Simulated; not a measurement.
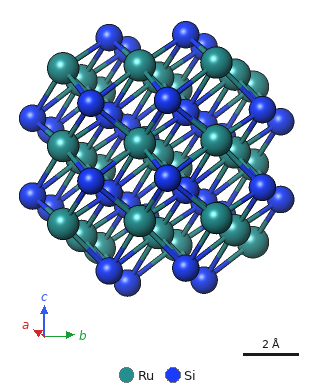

This is the input geometry for a relaxation of solid SiRu (set up in P1). The picture is a ball-and-stick view of the atoms within 5.8 Å of the atom that moves most (axes of the cell of the calculation, reduced to other axes), seen from a free direction. Lengths and directions refer to the drawn axes.

The run lets the atoms move in a fixed cell, from a rattled start.

All numbers below come from Kohn-Sham DFT of a periodic cell, r2SCAN, built-in PAW.

Input file:
```yaml
crystal:
  lattice:
    - [2.91612407, 0.0, 0.0]
    - [0.0, 2.91612407, 0.0]
    - [0.0, 0.0, 2.91612407]
  atoms:
    - { symbol: Ru, position: [-0.033271, 0.049314, -0.018342] }
    - { symbol: Si, position: [0.49691, 0.499035, 0.493144] }
hamiltonian:
  xc: r2scan
  pseudopotentials: { kind: paw }
kpoints:
  mp_grid: { grid: [7, 7, 7] }
scf:
  occupations: { method: methfessel_paxton, width: 0.1 }
output:
  forces: true
  stress: true
relax:
  f_tol: 0.01
  max_steps: 40
```

Launched with:
```bash
dft run input.yaml --threads 1 --pin off --max-ram 2560MiB --backend cpu --events-out ev --progress --plain --runs-dir out
```

Question: What does the optimiser find from here?

Answer: The energy falls by 31.6 meV per atom in 3 accepted moves (4 points after the start). The largest force component goes from 0.69 to 0.00081 eV/Å. 1 step only repeated the SCF at the same geometry. The largest moves, 0.087 Å, are those of Ru and Si atoms. By element the largest moves are Ru 0.087 Å, Si 0.087 Å. The cell stays as it was. Among the contacts that change: Ru–Si 2.681 → 2.526 Å, Ru–Si 2.372 → 2.525 Å, Ru–Si 2.645 → 2.526 Å, Ru–Si 2.413 → 2.525 Å. The space group (tolerance 0.01 Å) goes from P1 (No. 1) to Pm-3m (No. 221). The run took 62 s on 1 thread of Arm Neoverse V1 (shared host), peak memory 0.44 GiB.

After the run, drawn alike:

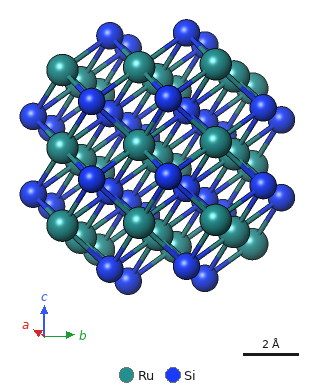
